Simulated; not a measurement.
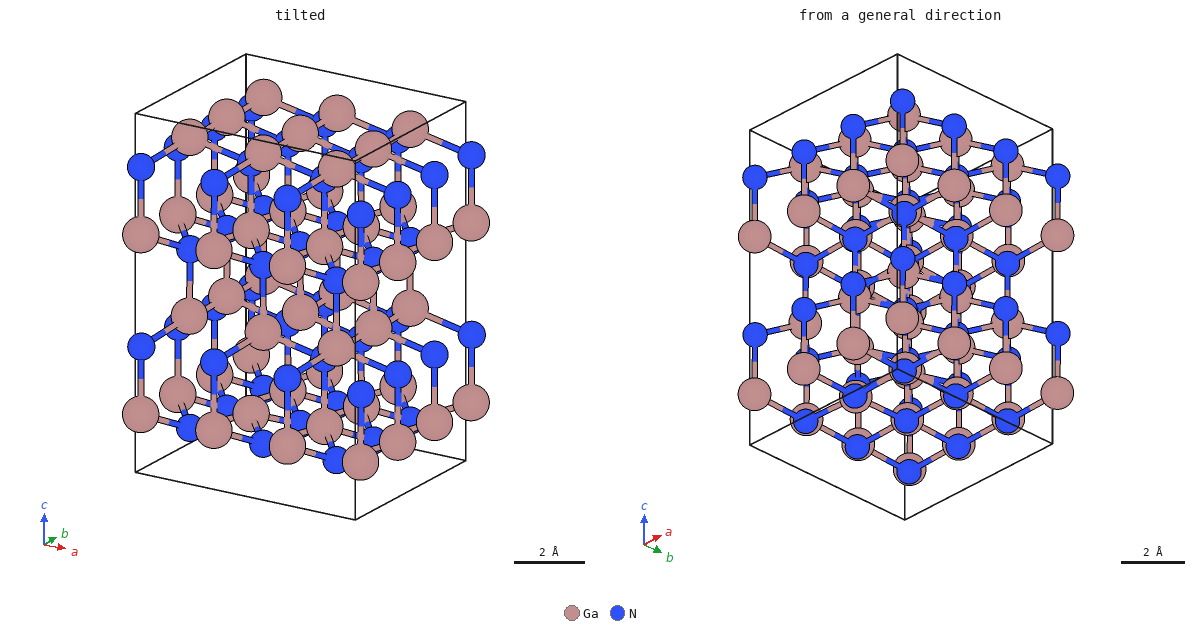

Ball-and-stick drawing of the structure, looking slightly off an axis and from a general direction. The supercell is outlined; an atom on or near a face, edge or corner is repeated at each equivalent position. The host is GaN, in a cell of 72 sites, and the cell is neutral.

> Describe the defect.

A nitrogen vacancy. Around the empty site lie four Ga at about 2.0 to 2.1 Å.

The calculation: DFT PBE, scalar-relativistic, plane waves, PAW, with a kinetic-energy cutoff of 420 eV, a 1×1×1 sampling of the Brillouin zone, Gaussian smearing of 0.01 eV, collinear spins.

> Does a spin moment come with the defect?

Yes, a net moment of 1.0 μB per cell in this solution.

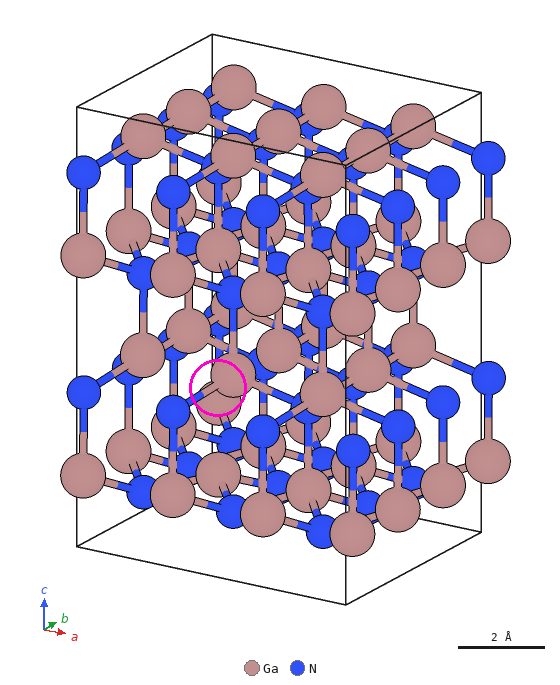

The same cell with a ring at the defect's site.

The atoms were relaxed in the host's cell with DFT PBE, scalar-relativistic, plane waves, PAW.

The PBE relaxation behind this (71 atoms in its input) took 2.7 min on 4 threads of Intel Xeon at 2.5 GHz (Skylake/Cascade Lake), with a peak memory of 2.1 GiB. The machine was shared, and the program was a development build.
